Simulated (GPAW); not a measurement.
# HfO2 (Fm-3m) in GPAW: further runs

Runs on HfO2. Level: PBEsol+U. Tasks: band structure.

All numbers are computed with GPAW 26.7.0; they aren't measurements. Logs are shortened: lines on timing, memory, paths and dates and some standing lists are left out, and cuts for length are marked. The log counts tension as positive stress, the text compression.

## (1) Starting point

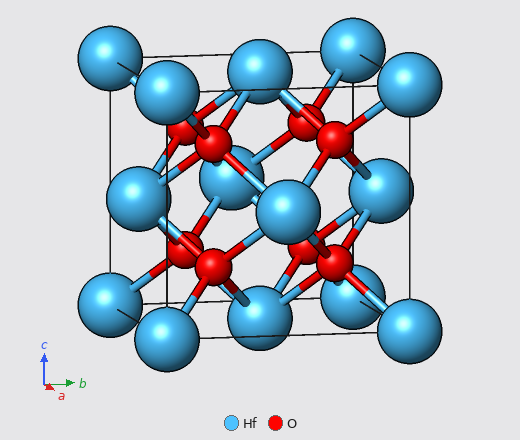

The structure, seen slightly off an axis (hafnium blue, oxygen red).

Measurements of this composition are mostly on another form, of space group No. 14.

## (2) Band structure, PBEsol+U

The input, run.py:

```python
from ase import Atoms
from ase.dft.bandgap import bandgap
from ase.io import write
from ase.units import GPa
from gpaw import GPAW, PW, setup_paths

setup_paths.insert(0, '.')

atoms = Atoms(['Hf', 'O', 'O'],
              cell=[[0.0, 2.5575, 2.5575],
                    [2.5575, 0.0, 2.5575],
                    [2.5575, 2.5575, 0.0]],
              scaled_positions=[[0.0, 0.0, 0.0],
                                [0.75, 0.75, 0.75],
                                [0.25, 0.25, 0.25]],
              pbc=True)

calc = GPAW(mode=PW(800),
            xc='PBEsol',
            kpts={'size': (9, 9, 9), 'gamma': True},
            occupations={'name': 'fermi-dirac', 'width': 0.05},
            setups={'Hf': ':d,6.0'},
            nbands=24,
            convergence={'density': 1e-05, 'energy': 1e-05},
            maxiter=150,
            txt='gpaw.txt')
atoms.calc = calc
energy = atoms.get_potential_energy()
forces = atoms.get_forces()
stress = atoms.get_stress()
calc.write('gs.gpw')
write('result.traj', atoms)
print(f'Energy: {energy:.6f} eV')
print('Forces (eV/A):')
print(forces.round(4))
print('Stress (GPa):', (stress / GPa).round(3))
print('Fermi level:', round(calc.get_fermi_level(), 4), 'eV')
print(f'Gap: {bandgap(calc)[0]:.4f} eV, direct: {bandgap(calc, direct=True)[0]:.4f} eV')

path = atoms.cell.bandpath('GXWKGLUWLK,UX', npoints=80, eps=1e-4)
bs_calc = calc.fixed_density(kpts=path, symmetry='off', nbands=35,
                             convergence={'bands': 'CBM+6.0', 'eigenstates': 1e-6}, txt='bands.txt')
bs = bs_calc.band_structure()
bs.write('bs.json')
print(f'Gap on the path: {bandgap(bs_calc)[0]:.4f} eV')
```

Potentials or basis: PAW data sets generated in the run's folder for this functional, pw.

Command:

```console
$ gpaw-setup -f PBEsol Hf O
$ OMP_NUM_THREADS=1 python run.py
```

gpaw.txt:

```text
__  _  _
 | _ |_)|_||  |
 |__||  | ||/\| - 26.7.0

Input parameters:
  mode=PW(ecut=800.0),
  convergence={'density': 1e-05, 'energy': 1e-05},
  kpts=MonkhorstPack(size=(9, 9, 9), gamma=True),
  maxiter=150,
  nbands=24,
  occupations=Occupations(name='fermi-dirac', width=0.05),
  setups={'Hf': ':d,6.0'},
  xc=XC(name='PBEsol')

Diagonalizing LCAO Hamiltonian
Converting LCAO to pw mode

                   O

           O

       Hf

Atoms  # Å, Bohr magnetons
|   | symbol |        x |        y |        z |    initial magnetic moments |
|---|--------|----------|----------|----------|-----------------------------|
| 0 |     Hf | 0.000000 | 0.000000 | 0.000000 | ( 0.0000,  0.0000,  0.0000) |
| 1 |      O | 3.836250 | 3.836250 | 3.836250 | ( 0.0000,  0.0000,  0.0000) |
| 2 |      O | 1.278750 | 1.278750 | 1.278750 | ( 0.0000,  0.0000,  0.0000) |

Unit cell  # Å
| periodic |        x |        y |        z |  lengths |    angles |
|----------|----------|----------|----------|----------|-----------|
|      yes | 0.000000 | 2.557500 | 2.557500 | 3.616851 | 60.000000 |
|      yes | 2.557500 | 0.000000 | 2.557500 | 3.616851 | 60.000000 |
|      yes | 2.557500 | 2.557500 | 0.000000 | 3.616851 | 60.000000 |

Number of symmetries: 48
Symmetry operations  # r_c * U_cc + t_c -> r_c
|    | kind |            matrix            |
|----|------|------------------------------|
|  0 |  σ   |  1, 0, 0,  1, 0,-1,  1,-1, 0 |
|  1 |  C2  |  1, 0, 0,  1,-1, 0,  1, 0,-1 |
|  2 |  E   |  1, 0, 0,  0, 1, 0,  0, 0, 1 |
|  3 |  σ   |  1, 0, 0,  0, 0, 1,  0, 1, 0 |
|  4 |  C4  |  1, 0,-1,  1, 0, 0,  1,-1, 0 |
|  5 |  S6  |  1, 0,-1,  1,-1, 0,  1, 0, 0 |
|  6 |  σ   |  1, 0,-1,  0, 1,-1,  0, 0,-1 |
|  7 |  C3  |  1, 0,-1,  0, 0,-1,  0, 1,-1 |
|  8 |  S6  |  1,-1, 0,  1, 0, 0,  1, 0,-1 |
|  9 |  C4  |  1,-1, 0,  1, 0,-1,  1, 0, 0 |
| 10 |  C3  |  1,-1, 0,  0,-1, 1,  0,-1, 0 |
| 11 |  σ   |  1,-1, 0,  0,-1, 0,  0,-1, 1 |
| 12 |  σ   |  0, 1, 0,  1, 0, 0,  0, 0, 1 |
| 13 |  C4  |  0, 1, 0,  0, 1,-1, -1, 1, 0 |
| 14 |  C3  |  0, 1, 0,  0, 0, 1,  1, 0, 0 |
| 15 |  S6  |  0, 1, 0, -1, 1, 0,  0, 1,-1 |
| 16 |  C2  |  0, 1,-1,  1, 0,-1,  0, 0,-1 |
| 17 |  σ   |  0, 1,-1,  0, 1, 0, -1, 1, 0 |
| 18 |  S4  |  0, 1,-1,  0, 0,-1,  1, 0,-1 |
| 19 |  C4  |  0, 1,-1, -1, 1, 0,  0, 1, 0 |
| 20 |  C3  |  0, 0, 1,  1, 0, 0,  0, 1, 0 |
| 21 |  σ   |  0, 0, 1,  0, 1, 0,  1, 0, 0 |
| 22 |  S6  |  0, 0, 1,  0,-1, 1, -1, 0, 1 |
| 23 |  C4  |  0, 0, 1, -1, 0, 1,  0,-1, 1 |
| 24 |  S4  |  0, 0,-1,  1, 0,-1,  0, 1,-1 |
| 25 |  C3  |  0, 0,-1,  0, 1,-1,  1, 0,-1 |
| 26 |  C2  |  0, 0,-1,  0,-1, 0, -1, 0, 0 |
| 27 |  S6  |  0, 0,-1, -1, 0, 0,  0,-1, 0 |
| 28 |  S4  |  0,-1, 1,  1,-1, 0,  0,-1, 0 |
| 29 |  C4  |  0,-1, 1,  0, 0, 1, -1, 0, 1 |
| 30 |  C2  |  0,-1, 1,  0,-1, 0,  1,-1, 0 |
| 31 |  σ   |  0,-1, 1, -1, 0, 1,  0, 0, 1 |
| 32 |  C3  |  0,-1, 0,  1,-1, 0,  0,-1, 1 |
| 33 |  S6  |  0,-1, 0,  0, 0,-1, -1, 0, 0 |
| 34 |  S4  |  0,-1, 0,  0,-1, 1,  1,-1, 0 |
| 35 |  C2  |  0,-1, 0, -1, 0, 0,  0, 0,-1 |
| 36 |  C2  | -1, 1, 0,  0, 1, 0,  0, 1,-1 |
| 37 |  S6  | -1, 1, 0,  0, 1,-1,  0, 1, 0 |
| 38 |  S4  | -1, 1, 0, -1, 0, 1, -1, 0, 0 |
| 39 |  C3  | -1, 1, 0, -1, 0, 0, -1, 0, 1 |
| 40 |  S6  | -1, 0, 1,  0, 0, 1,  0,-1, 1 |
| 41 |  C2  | -1, 0, 1,  0,-1, 1,  0, 0, 1 |
| 42 |  C3  | -1, 0, 1, -1, 1, 0, -1, 0, 0 |
| 43 |  S4  | -1, 0, 1, -1, 0, 0, -1, 1, 0 |
| 44 |  C2  | -1, 0, 0,  0, 0,-1,  0,-1, 0 |
| 45 |  i   | -1, 0, 0,  0,-1, 0,  0, 0,-1 |
| 46 |  σ   | -1, 0, 0, -1, 1, 0, -1, 0, 1 |
[... 87 lines left out ...]
    cutoffs:
      filter: 1.17  # [Å]
      core: 0.83  # [Å]
    projectors
    | kind |    occ | energy [eV] | rcut [Å] |
    |------|--------|-------------|----------|
    |   2s |  2.000 |     -23.808 |    0.688 |
    |   2p |  4.000 |      -8.972 |    0.598 |
    |    s |        |       3.404 |    0.688 |
    |    p |        |      18.239 |    0.598 |
    |    d |        |       0.000 |    0.619 |

    Using partial waves for O as LCAO basis

Reference energy: -413830.309190  # eV

eigensolver:
  PPCG
  Converge bands: occupied
  niter=2

density mixing:
  MSR1-Mixer
  Pratt-step length: 0.05
  Maximum mixing coefficient: 0.75
  Old densities: 10
  SVD Regularization: 0.005
  Good broyden scale: 1.0
  Trust region scale: 1.0
  Backstep threshold: 4.0
  History deletion threshold: 6.0
  Fourier metric: weight=20.0, sigma=0.015

occupation numbers:
  Fermi-Dirac:
    width: 0.0500  # eV

poisson solver:
  ecut: 6400.0  # eV

xc functional:
  name: PBEsol with 2 nearest neighbor stencil

convergence criteria:
- Maximum integral of absolute [dens]ity change: 1e-05 electrons / valence electron
- Maximum [total energy] change in last 3 cyles: 1e-05 eV / valence electron
- Maximum integral of absolute [eigenst]ate change: 4e-08 eV^2 / valence electron
maximum number of iterations: 150

SCF iterations
|iter     | |      energy | eigst |  dens |
|---------|-|-------------|-------|-------|
|iter:   1| |  -30.428540 | +0.15 |       |
|iter:   2| |  -29.165952 | -2.08 | -0.78 |
|iter:   3| |  -25.517760 | -1.03 | -0.83 |
|iter:   4| |  -25.513119 | -2.71 | -1.42 |
|iter:   5| |  -25.528691 | -3.14 | -1.69 |
|iter:   6| |  -25.529701 | -4.54 | -2.59 |
|iter:   7| |  -25.529876 | -5.70 | -3.21 |
|iter:   8| |  -25.529899c| -6.35 | -3.72 |
|iter:   9| |  -25.529899c| -7.53c| -4.67 |
|iter:  10| |  -25.529899c| -7.83c| -5.09c|

Converged in 10 steps
Energy contributions relative to reference atoms: (reference = -413830.309190)

Energy contributions:
  Kinetic:          14.361128
  Coulomb:         -18.942620
  Zero:              0.389420
  External:          0.000000
  Xc:              -21.337828
  Entropy:          -0.000000
  Spinorbit:         0.000000
  ----------------------------
  Free energy:     -25.529899
  Extrapolated:    -25.529899

dipole moment: (-18.743953, -18.743953, -18.743953)  # |e|*Ang

Fermi level: 9.447
Eigenvalues  # (at kpt = [0.000, 0.000, 0.000])
| band index |      eig [eV] | occ [0-2] |
|------------|---------------|-----------|
|          0 |       -54.041 |     2.000 |
|        ... |               |           |
|          4 |       -10.102 |     2.000 |
|          5 |        -7.017 |     2.000 |
|          6 |         3.575 |     2.000 |
|          7 |         3.575 |     2.000 |
|          8 |         3.575 |     2.000 |
|          9 |         7.867 |     2.000 |
[... 8 lines left out ...]
|         18 |        21.722 |     0.000 |
|         19 |        21.722 |     0.000 |
|        ... |               |           |
|         23 |        33.553 |     0.000 |

Gap: 4.804 eV
Transition (v -> c):
  (s=0, k=29, n=11, [0.44, 0.44, -0.11]) -> (s=0, k=30, n=12, [0.44, 0.44, 0.00])
Direct/indirect transitions are different
Direct gap: 4.934 eV
Transition at: (s=0, k=29, n=11, [0.44, 0.44, -0.11])

Forces  # eV/Ang
|       x |        y |        z |
|---------|----------|----------|
| 0.00000 | -0.00000 | -0.00000 |  # Hf   0
| 0.00000 | -0.00000 |  0.00000 |  # O    1
| 0.00000 | -0.00000 |  0.00000 |  # O    2

Stress tensor  # eV/Ang^3
|         x |         y |         z |
|-----------|-----------|-----------|
| -0.042015 |  0.000000 | -0.000000 |
|  0.000000 | -0.042015 | -0.000000 |
| -0.000000 | -0.000000 | -0.042015 |

# Writing to gs.gpw (mode='')
```

stdout:

```text
Energy: -25.529899 eV
Forces (eV/A):
[[ 0. -0. -0.]
 [ 0. -0.  0.]
 [ 0. -0.  0.]]
Stress (GPa): [-6.732 -6.732 -6.732 -0.    -0.     0.   ]
Fermi level: 9.4466 eV
Gap: 4.8036 eV, direct: 4.9341 eV
Gap on the path: 4.6730 eV
```

bands.txt:

```text
Diagonalizing LCAO Hamiltonian
Converting LCAO to pw mode
convergence criteria:
- Maximum integral of absolute [eigenst]ate change: 1e-06 eV^2 / valence electron
maximum number of iterations: 150

SCF iterations
|iter     | |      energy | eigst |  dens |
[... 85 lines left out ...]
         [0.41666667, 0.41666667, 0.66666667],
         [0.40277778, 0.40277778, 0.69444444],
         [0.38888889, 0.38888889, 0.72222222],
         [0.375     , 0.375     , 0.75      ],
         [0.625     , 0.25      , 0.625     ],
         [0.59375   , 0.1875    , 0.59375   ],
         [0.5625    , 0.125     , 0.5625    ],
         [0.53125   , 0.0625    , 0.53125   ],
         [0.5       , 0.        , 0.5       ]])),
  maxiter=150,
  nbands=35,
  occupations=Occupations(name='fermi-dirac', width=0.05),
  setups={'Hf': ':d,6.0'},
  symmetry=Symmetry(point_group=False, time_reversal=False),
  xc=XC(name='PBEsol')
```

It took 76 s on 1 thread of Arm Neoverse V1, shared host; peak memory 0.32 GiB.

Results:

```yaml
Free_energy: -25.5299 eV
Pressure: 6.7 GPa
Band_gap_on_the_k_mesh: 4.80 eV, indirect (least direct gap 4.93 eV)
Band_gap_along_the_path: 4.67 eV, direct
```

Levels at the corners of the path, in eV from the valence-band top:
```csv
point,band 9,band 10,band 11,band 12,band 13,band 14,band 15,band 16
Γ,-4.94,-0.65,-0.65,-0.65,5.05,5.93,5.93,11.33
X,-3.64,-1.22,-1.22,0.00,4.67,7.63,7.95,9.21
W,-2.53,-2.53,-1.06,-0.21,5.90,7.21,8.01,8.01
K,-3.43,-1.92,-1.19,-0.30,5.39,7.61,7.89,8.53
Γ,-4.94,-0.65,-0.65,-0.65,5.05,5.93,5.93,11.33
L,-3.20,-2.88,-1.94,-1.94,6.56,6.56,8.12,8.44
U,-3.43,-1.92,-1.19,-0.30,5.39,7.61,7.89,8.53
W,-2.53,-2.53,-1.06,-0.21,5.90,7.21,8.01,8.01
L,-3.20,-2.88,-1.94,-1.94,6.56,6.56,8.12,8.44
K,-3.43,-1.92,-1.19,-0.30,5.39,7.61,7.89,8.53
U,-3.43,-1.92,-1.19,-0.30,5.39,7.61,7.89,8.53
X,-3.64,-1.22,-1.22,0.00,4.67,7.63,7.95,9.21
```

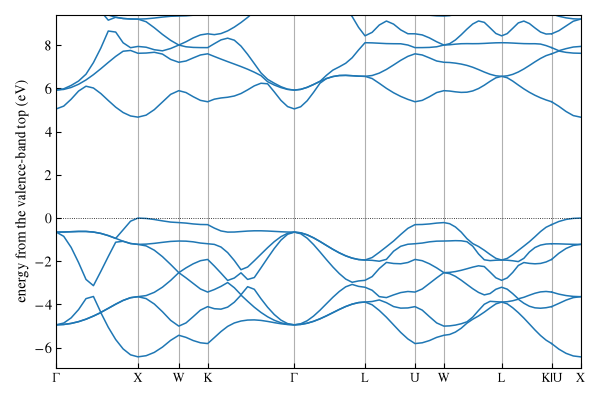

Bands along the path. Deeper bands lie below the picture.

Caveat: spin-orbit coupling is left out, which moves the levels of the heavy elements; the mesh misses the band edges, which the band path finds closer together.

## (3) Band structure, PBEsol+U

run.py: that of step 2 with these lines changed.

```diff
@@ -21,3 +21,3 @@
             occupations={'name': 'fermi-dirac', 'width': 0.05},
-            setups={'Hf': ':d,6.0'},
+            setups={'Hf': ':d,8.0'},
             nbands=24,
```

Potentials or basis: PAW data sets generated in the run's folder for this functional, pw.

Command:

```console
$ gpaw-setup -f PBEsol Hf O
$ OMP_NUM_THREADS=1 python run.py
```

Wall time 77 s (1 thread of Arm Neoverse V1, shared host); peak memory 0.32 GiB.

The run converged. Its results:

```yaml
Free_energy: -24.4287 eV
Pressure: 13.1 GPa
Band_gap_on_the_k_mesh: 4.98 eV, indirect (least direct gap 5.24 eV)
Band_gap_along_the_path: 4.93 eV, indirect (least direct gap 4.96 eV)
```

Levels at the corners of the path, in eV from the valence-band top:
```tsv
point	band 9	band 10	band 11	band 12	band 13	band 14	band 15	band 16
Γ	-4.81	-0.66	-0.66	-0.66	4.93	6.67	6.67	11.93
X	-3.70	-1.10	-1.10	0.00	4.96	8.22	8.89	9.86
W	-2.51	-2.51	-0.94	-0.21	6.24	7.97	8.57	8.57
K	-3.46	-1.80	-1.15	-0.29	5.74	8.43	8.45	9.13
Γ	-4.81	-0.66	-0.66	-0.66	4.93	6.67	6.67	11.93
L	-3.25	-2.93	-1.98	-1.98	7.31	7.31	8.34	8.78
U	-3.46	-1.80	-1.15	-0.29	5.74	8.43	8.45	9.13
W	-2.51	-2.51	-0.94	-0.21	6.24	7.97	8.57	8.57
L	-3.25	-2.93	-1.98	-1.98	7.31	7.31	8.34	8.78
K	-3.46	-1.80	-1.15	-0.29	5.74	8.43	8.45	9.13
U	-3.46	-1.80	-1.15	-0.29	5.74	8.43	8.45	9.13
X	-3.70	-1.10	-1.10	0.00	4.96	8.22	8.89	9.86
```

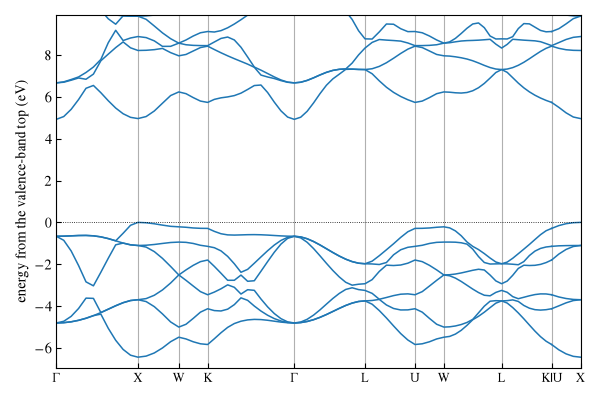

Bands along the path. Deeper bands lie below the picture.

Caveat: spin-orbit coupling is left out, which moves the levels of the heavy elements.
